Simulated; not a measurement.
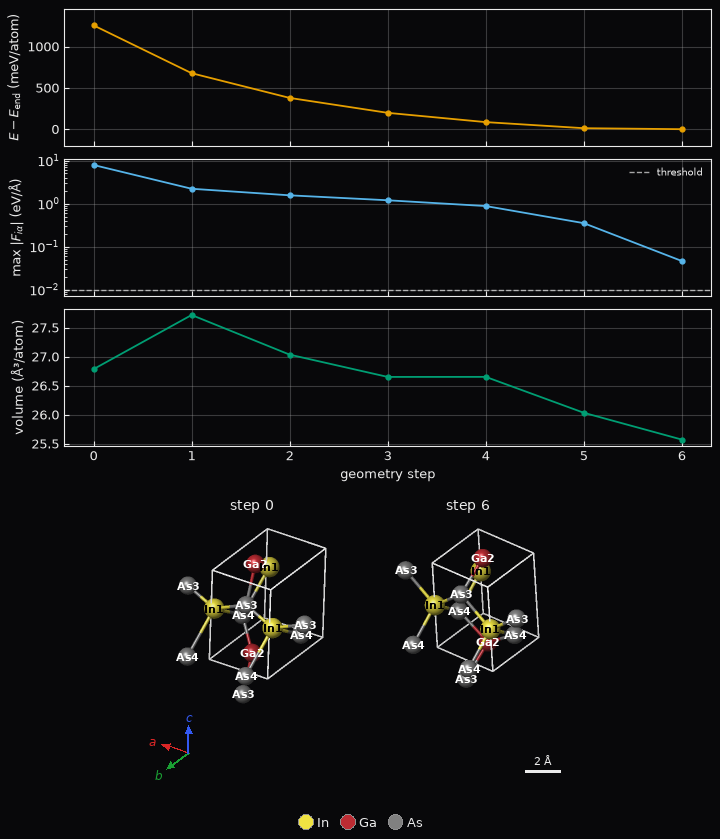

First and last geometry of a relaxation of crystalline InGaAs$_{2}$ (set up in P1), with the history of the run. A ball-and-stick model of the cell of the calculation, seen from a free direction.

Case: all atoms moved at random, sigma 0.4 Å for each component, cell strained at random, sigma 0.06; relaxed back.

Computed with DFT r2SCAN, scalar-relativistic, plane waves, PAW. Settings: plane-wave cutoff 500 eV; k-point mesh 8 × 8 × 6; occupations gaussian; smearing width 0.03 eV; no spin polarisation; cell and atoms relaxed; force threshold 0.01 eV/Å; at most 80 steps.

What do the curves and the structures tell?

Answer. The run was cut off at its time limit before it had confirmed the relaxation, so the last structure need not be the relaxed one. The atom that moves furthest relative to the cell is Ga2 (0.81 Å roughly along [−1 −3 0]). Largest moves by element: Ga 0.81 Å, As 0.55 Å, In 0.35 Å. The volume changes by −4.5 %, with a 4.055 → 4.143 Å (+2.2 %), b 4.604 → 4.163 Å (−9.6 %), c 5.963 → 5.929 Å (−0.6 %), α 102.0° → 90.0°, β 92.1° → 90.0°, γ 79.8° → 90.2°. Near-neighbour distances that change, for instance: Ga2–As3 3.673 → 2.487 Å, Ga2–As4 3.270 → 2.480 Å, In1–As3 2.056 → 2.623 Å, In1–As4 3.192 → 2.627 Å. New bonds form, among them: Ga2–As3 (3.67 → 2.49 Å), Ga2–As4 (3.27 → 2.48 Å). Bond angles that change, for instance: As3–Ga2–As4 146.1° → 108.0°, In1–As4–Ga2 136.4° → 109.9°, In1–As3–In1 130.2° → 104.4°. The space group stays P1 (No. 1). After 6 geometry steps the energy has fallen by 1256 meV per atom. The largest force component goes from 7.9 to 0.046 eV/Å. The pressure goes from 12.52 to −0.12 GPa.

Cost: the r2SCAN cell relaxation behind this (4 atoms in its input) was stopped at its time limit after 20 min of wall time on 2 threads of Intel Xeon at 2.5 GHz (Skylake/Cascade Lake), with a peak memory of 1.1 GiB. Launch command: `dft run input.yaml --threads 2 --pin off --max-ram 5120MiB --backend cpu --events-out ev --progress --plain --runs-dir out`. The host was shared, and the program was a development build.
